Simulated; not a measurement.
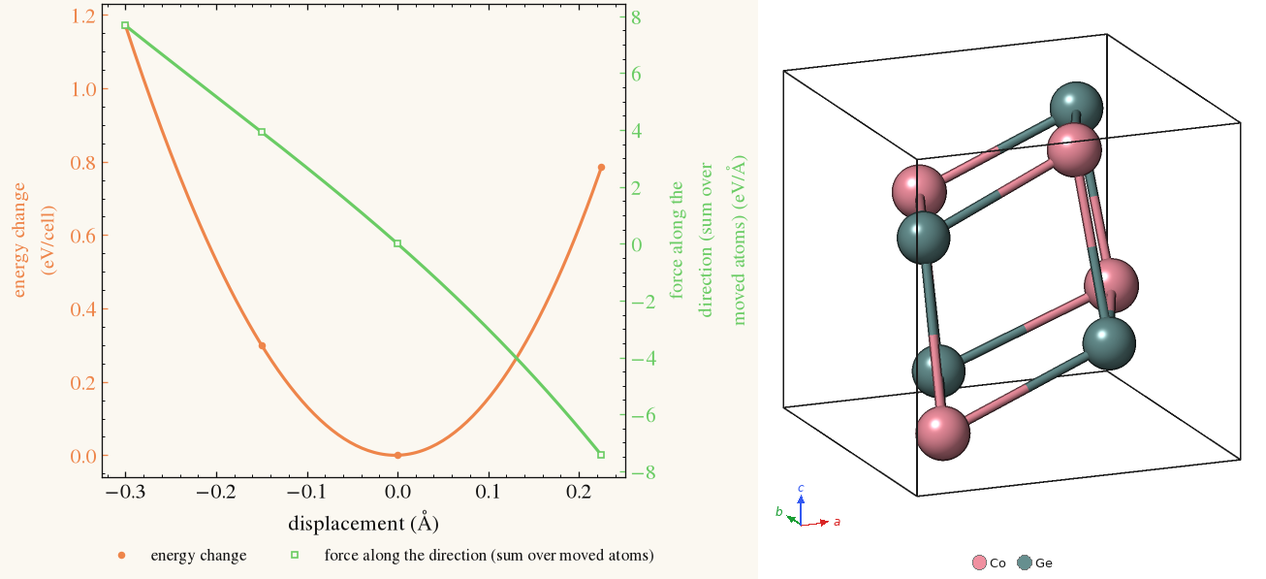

The plot gives the computed energy change and force along the direction (sum over moved atoms) against displacement for CoGe, space group P2_13 (No. 198). The cell is drawn beside the plot.

The given structure:
```
CELL_PARAMETERS angstrom
4.58004 0.00000 0.00000
0.00000 4.58004 0.00000
0.00000 0.00000 4.58004
ATOMIC_POSITIONS crystal
Co 0.13640 0.13640 0.13640
Co 0.36360 0.86360 0.63640
Co 0.63640 0.36360 0.86360
Co 0.86360 0.63640 0.36360
Ge 0.83959 0.83959 0.83959
Ge 0.66041 0.16041 0.33959
Ge 0.33959 0.66041 0.16041
Ge 0.16041 0.33959 0.66041
```

Calculation: all atoms of one element of a crystal moved along a line, all else fixed, by plane-wave density functional theory with PAW datasets, free energies less that of the undisturbed cell; scalar-relativistic. Level: r2SCAN, no spin polarisation.

```csv
setting,value
wave cutoff,500 eV
k mesh,10×10×10
occupations,Gaussian
smearing width,0.15 eV
k shift,"(0, 0, 0) (mesh steps)"
start,relaxed
moved element,Ge
direction,"(0.5774, 0.5774, 0.5774) (Cartesian unit vector)"
```

Q: Does the undistorted structure sit at the bottom of the curve?

A: Yes: the energy rises on both sides of the starting structure, which is therefore a minimum along this path.

Q: Read off the course of the force along the direction (sum over moved atoms).

A: It falls from 7.7 eV/Å at displacement −0.300 Å to −7.4 eV/Å at 0.225 Å, and changes sign near 0.00 Å.

Keep in mind: no spin polarisation, a magnetic state may lie lower.

The computed values:

```
displacement (Å)  energy change (eV/cell)  force along the direction (sum over moved atoms) (eV/Å)
          -0.300                     1.17                                                      7.7
          -0.150                     0.30                                                      3.9
           0.000                     0.00                                                      0.0
           0.225                     0.79                                                     -7.4
```

Cost: 4 of the runs behind this (r2SCAN single point; inputs of 8 atoms) took 1.7 to 2.5 min of wall time each, on 2 threads of Intel Xeon Platinum 8488C (Sapphire Rapids) or Intel Xeon at 2.5 GHz (Skylake/Cascade Lake). Launch command: `dft run input.yaml --threads 2 --pin off --max-ram 5120MiB --backend cpu --events-out ev --progress --plain --runs-dir out`. The hosts were shared with other jobs. The program was a development build.
